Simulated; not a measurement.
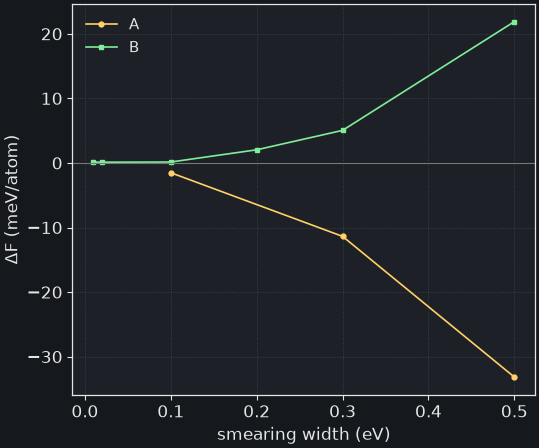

Free energy against smearing width for several smearing schemes.
- system: Ni₃Ge (Pm-3m, 4 atoms in the cell)
- method: DFT r2SCAN, scalar-relativistic, plane waves, PAW; cutoff 500 eV, 12×12×12 k-mesh, no spin polarisation
ΔF is counted from the tetrahedron result.

**Which curve is which among Gaussian smearing and cold smearing?**

A is Gaussian smearing: −33 meV/atom at 0.5 eV. B is cold smearing: 22 meV/atom at 0.5 eV.

Timing: 10 timed runs behind this (r2SCAN single point; inputs of 4 atoms) took 11 to 18 s of wall time each (median 14 s), on one thread of Intel Xeon 6975P-C (Granite Rapids). The hosts were shared, and the program was a development build.
